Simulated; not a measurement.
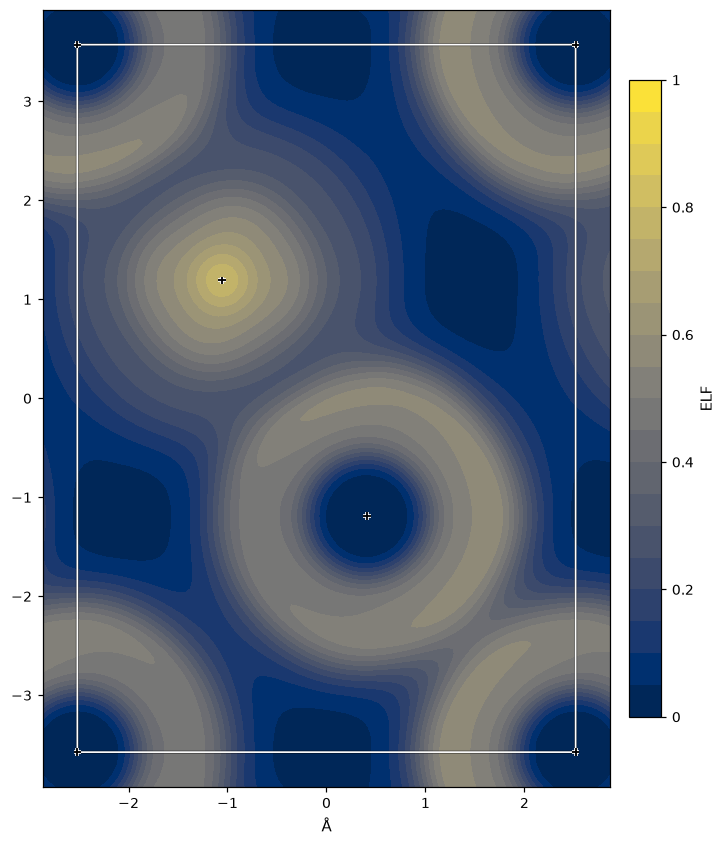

The electron localisation function on a plane through atoms (crosses mark nuclei in the plane).

Theory: DFT PBEsol, scalar-relativistic, plane waves, PAW.

Candidates:
A. Te2Au, a = 4.13 Å, b = 4.13 Å, c = 5.03 Å, α = 90.00°, β = 90.00°, γ = 120.00°. Space group P-3m1; computed pressure about 2 GPa in this cell; computed without spin polarisation.
B. ZrGa3, a = 3.86 Å, b = 3.86 Å, c = 9.22 Å, α = 90.00°, β = 90.00°, γ = 90.00°. Space group I4/mmm; changed on purpose from its base cell (strain along c alone, the other axes held, atoms relaxed: +2.0 %).

> Which system is this?

Candidate A: Te2Au on the (110) plane of the conventional cell, which holds Te and Au. Te–Au (2.80 Å): the ELF is about 0.45 at the midpoint and 0.30 at its lowest between the atoms; no shared electron pair shows on this line. Te–Te (3.18 Å): the ELF is about 0.40 at the midpoint.

Of two timed runs behind this (inputs of 3 to 8 atoms), the shorter needed 44 s of wall time and the longer 2.3 min, on one thread of Arm Neoverse V2. For example: PBEsol single point, 44 s. The hosts were shared, so the times are rough. The program was a development build.
